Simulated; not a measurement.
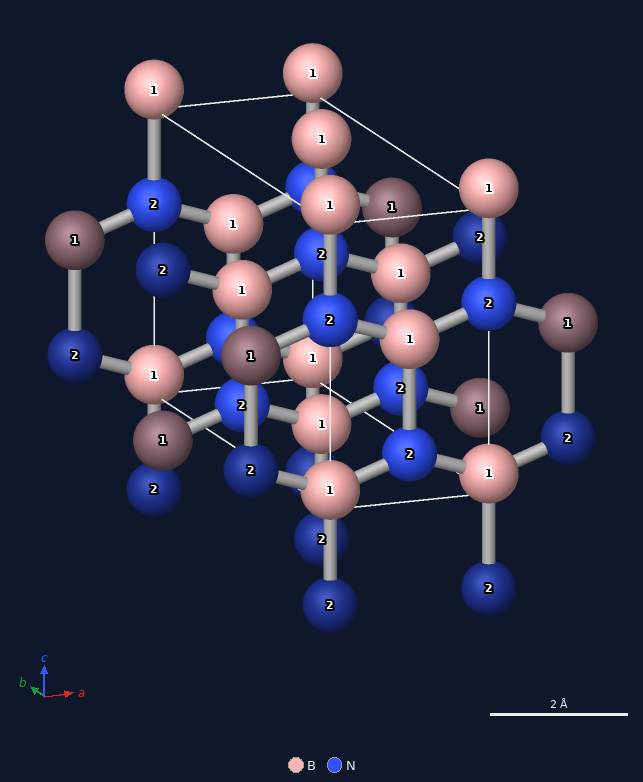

Figure 1. The input geometry (ball-and-stick view of the cell 4 times as large as that of the calculation, set on its symmetry axes, seen slightly off an axis; neighbours outside the cell are drawn fainter; atoms are numbered from 1 in the order of the input). Near neighbours in the crystal (not all of them lie inside the picture): B has 3 N at 1.32 to 1.74 Å; N has 3 B at 1.32 to 1.74 Å.

# Single-point calculation, with input and output: BN

- system: BN (2 atoms in the cell)
- method: DFT, PBEsol, plane waves, PAW, no spin polarisation

The structure derives from a Materials Project entry. Some settings of this run were made unusual or wrong on purpose. Figures and captions count atoms from 1; the log counts them from 0 in places.

**The input**
```yaml
crystal:
  lattice:
    - [0.0, 3.49531583, 2.16609124]
    - [1.2516321, 0.0, 2.16609124]
    - [1.2516321, 3.49531583, 0.0]
  atoms:
    - { symbol: B, position: [0.0692978105, 0.0692978105, 0.9307021895] }
    - { symbol: "N", position: [0.66665134, 0.66665134, 0.33334866] }
basis:
  ecutwfc: 420
kpoints:
  mp_grid: { grid: [12, 12, 12] }
hamiltonian:
  xc: pbesol
scf:
  occupations: { method: fixed }
  max_iter: 60
output:
  forces: true
  eigenvalues: true
  stress: true
```

Machine: 1 thread of Arm Neoverse V2, 24 GiB of memory available, shared host.

Launched with:
```bash
dft run input.yaml --threads 1 --pin off --max-ram 2560MiB --backend cpu --events-out ev --progress --plain --runs-dir out
```

**What the program printed**
```
Engine: dft, aarch64-unknown-linux-gnu
Pseudopotentials: kind: paw
Pseudopotential: B, paw, valence charge 3, recommended cutoff 420 eV (normal), B.paw
Pseudopotential: N, paw, valence charge 5, recommended cutoff 420 eV (normal), N.paw
Functional definition: PBEsol
  exchange = pbesol_x
  correlation = pbesol_c
Crystal: 2 atoms, lattice volume = 18.953 Å³
Basis set: ecut = 420 eV, 365 PW (Γ), exchange–correlation on 60×36×50 points (8 copies of the dense FFT grid, shifted against one another)
Bands: 8, of which v1, the nominal top of the filled ones, is band 4 counted from 1 (3 counted from 0)
Symmetry: 4 space group operations
Space group: Fmm2 (ITA 42), of the structure as read, at distance tolerance 2.7e-5 Å
k-points: 280 of 1728 (time reversal used)
Non-local potential: B, projectors of the file, l = 0: 2, l = 1: 2, l = 2: 1
Non-local potential: N, projectors of the file, l = 0: 2, l = 1: 2, l = 2: 1
PAW form: soft (Blöchl's): semilocal exchange-correlation on the pseudo side does not see the compensation charge
PAW frozen core: B, regenerated for the run's functional, and the local potential with it (the file was generated under x = pbe(κ = 0.804, μ = 0.2195149727645171), c = pbe(β = 0.06672455060314922))
PAW frozen core: N, regenerated for the run's functional, and the local potential with it (the file was generated under x = pbe(κ = 0.804, μ = 0.2195149727645171), c = pbe(β = 0.06672455060314922))
PAW one-centre angular grid: B, 110 points (default); XC on 64 Gauss nodes
PAW one-centre angular grid: N, 110 points (default); XC on 64 Gauss nodes
Initial density: superposition of atomic densities (neutral atoms: chi_scale 0, normalization atom), corrected by the library's trained network
Initial wavefunctions: pseudopotential atomic-orbital guess
Functional: x = pbesol(κ = 0.804, μ = 0.12345679012345678), c = pbesol(β = 0.046)
SCF iter   1: F=—  HF=-532.488533 eV  |F-HF|=—  |Δ(HF+E_count)|=         —  Δρ=8.32e-3  dr2=9.35e-3  ethr=1.77e-3  ⟨swp⟩=4.3  Hψ=12931  notcnv=0  defer=514
preconditioner: auto → none  [insulator: Δε(μ)=1.981 eV  Ē_g=18.002 eV  n_scr=2 (ndim 8)  ℏωp=24.1 eV  f_vac=0.054  ε∞_Penn≈2.8]
SCF iter   2: F=—  HF=-532.487180 eV  |F-HF|=—  |Δ(HF+E_count)|=   1.35e-3  Δρ=3.25e-3  dr2=1.01e-3  ethr=1.17e-4  ⟨swp⟩=2.9  Hψ=5969  notcnv=0  defer=560
SCF iter   3: F=—  HF=-532.487148 eV  |F-HF|=—  |Δ(HF+E_count)|=   3.17e-5  Δρ=1.34e-3  dr2=1.35e-4  ethr=1.26e-5  ⟨swp⟩=2.3  Hψ=3704  notcnv=0  defer=560
SCF iter   4: F=—  HF=-532.487227 eV  |F-HF|=—  |Δ(HF+E_count)|=   7.90e-5  Δρ=5.48e-4  dr2=2.33e-5  ethr=1.69e-6  ⟨swp⟩=2.3  Hψ=2787  notcnv=0  defer=539
SCF iter   5: F=—  HF=-532.487243 eV  |F-HF|=—  |Δ(HF+E_count)|=   1.56e-5  Δρ=1.05e-4  dr2=7.59e-7  ethr=2.91e-7  ⟨swp⟩=2.7  Hψ=3391  notcnv=0  defer=253
SCF iter   6: F=-532.487244 eV  HF=-532.487244 eV  |F-HF|=5.51e-9  |Δ(HF+E_count)|=   8.53e-7  Δρ=1.13e-5  dr2=1.13e-8  ethr=1.25e-9  ⟨swp⟩=6.6  Hψ=12281  notcnv=0
SCF 1 converged in 6 iterations: F = -532.487244 eV  dr2 = 1.13e-8
  greatest PAW one-centre occupation: 0.810 electrons in one spin orbital (limit 2), on the N atom at site 1 (counted from 0), in its partial waves of l = 0
```

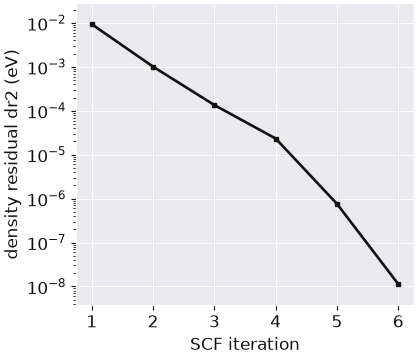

Figure 2. Convergence of the self-consistent field: density residual dr2 against the SCF iteration. The residual falls at every step.

```
SCF converged after 6 iterations
Free energy (F): -532.487244 eV
Harris-Foulkes:  -532.487244 eV  (|F-HF|=5.51e-9)
Internal energy: -532.487244 eV  (E = F + TS)
E sigma→0 (E₀):  -532.487244 eV
Fermi energy:    5.830221 eV
--- Per-component energies (eV) ---
  E_band       = -24.563158
  E_kinetic    = 185.177562
  E_local      = -382.145940  (includes V_loc(G=0)·N_el)
  E_nonlocal   = 59.711307
  E_hartree    = 125.163104
  E_xc         = -91.526582
  E_vxc        = -114.031100  (∫ρ·V_xc dr)
  E_paw        = -199.486510  (= ΣΔE_a)
  E_vpaw       = -23.602547  (= ΣTr[D̂ρ^β])
  E_aug_tail   = 0.000096  (compensation charges beyond the density's cutoff)
  E_ewald      = -229.423091
  E_core_change = 0.042810  (= ΣΔE_core)
  E_smearing   = -0.000000  (= −TS)
  E_closure    = 0.000000  (closes the sum)
  Σ components = -532.487244   (vs F -532.487244, Δ=0.00e0)
--- Forces (eV/Å), atoms counted from 1 ---
  atom   1  B      0.00000000    -0.00000000    -6.49556096
  atom   2  N     -0.00000000     0.00000000     6.49552541
  max |Σ_I F_I| component: 3.55e-5 eV/Å
--- Stress (GPa, compression-positive) ---
       61.035305       0.000000      -0.000000
        0.000000      -0.011013      -0.000000
       -0.000000      -0.000000       8.338917
  P = ⅓ Tr σ = 23.1211 GPa (231.211 kbar)
--- Band table (eV; the first three rows and the last of 280) ---
  k-point 0: bands = ["-13.6207", "-0.5018", "-0.4638", "5.8039", "8.7997", "12.7178", "17.4877", "18.7712"]
  k-point 1: bands = ["-13.4950", "-0.7684", "-0.3199", "5.3977", "9.1129", "12.7795", "16.8700", "18.7738"]
  k-point 2: bands = ["-13.1278", "-1.4971", "0.1127", "4.4321", "9.9266", "12.8502", "15.2957", "19.3428"]
  k-point 279: bands = ["-10.2063", "-4.2755", "-2.0998", "2.5180", "12.8003", "13.2176", "16.7067", "17.9728"]
```

**Outcome**

```tsv
quantity	value
outcome	converged
space group (tolerance 0.01 Å)	Fmm2 (42)
electrons treated	8
free energy	−532.4872 eV
Fermi energy	5.830 eV
gap on the k-point mesh	2.08 eV
pressure	23.12 GPa
largest force (length of the vector)	6.496 eV/Å
wall time	4 s
peak memory	0.32 GiB
```

**Remarks**

The input was spoiled on purpose: fixed occupations whatever the gap (`scf.occupations`). It hardly changed the energy here: the run converged to that of the sound run within 1 meV per atom.
